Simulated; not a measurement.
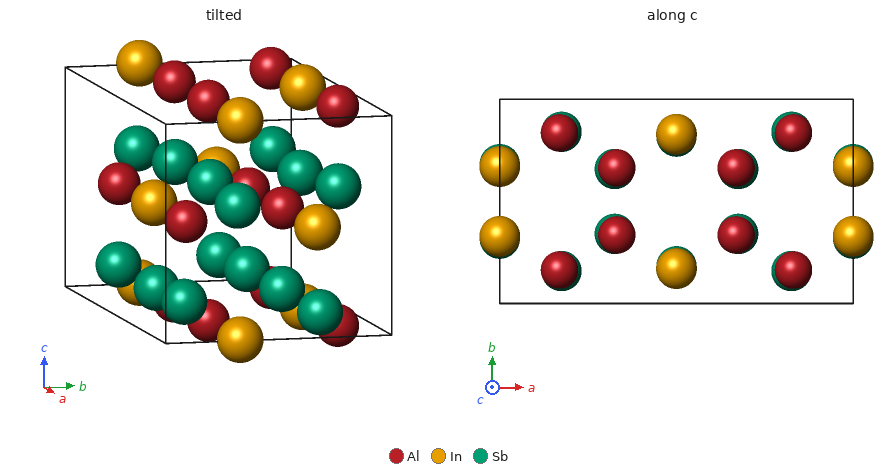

The image is a spheres-only drawing of a crystal, viewed slightly off an axis and along the c axis. One conventional unit cell is outlined, and atoms on its boundary appear in each equivalent place.

Explain the picture.

- Chemical formula Al$_{2}$InSb$_{3}$.
- It belongs to space group Cmc2_1 (No. 36) and has a base-centred orthorhombic lattice.
- Cell content: 8 Al, 4 In, 12 Sb, that is 4 formula units.
- Around each Al lie four Sb in a tetrahedral arrangement. Each In atom has four Sb in a tetrahedral arrangement around it. Sb takes two kinds of site: 8b with three Al and one In in a distorted tetrahedral arrangement; 4a with two In and two Al in a distorted tetrahedral arrangement.

The initial geometry was a structure listed in the Materials Project, with elements exchanged, so it need not be a known form of the compound. It was relaxed with DFT PBE, scalar-relativistic, plane waves, PAW.

A run of the PBE cell relaxation behind this (12 atoms in its input) took 2.4 min (wall time) on 2 threads of Arm Neoverse V2, with a peak memory of 0.92 GiB. The host was shared with other jobs. The program was a development build.
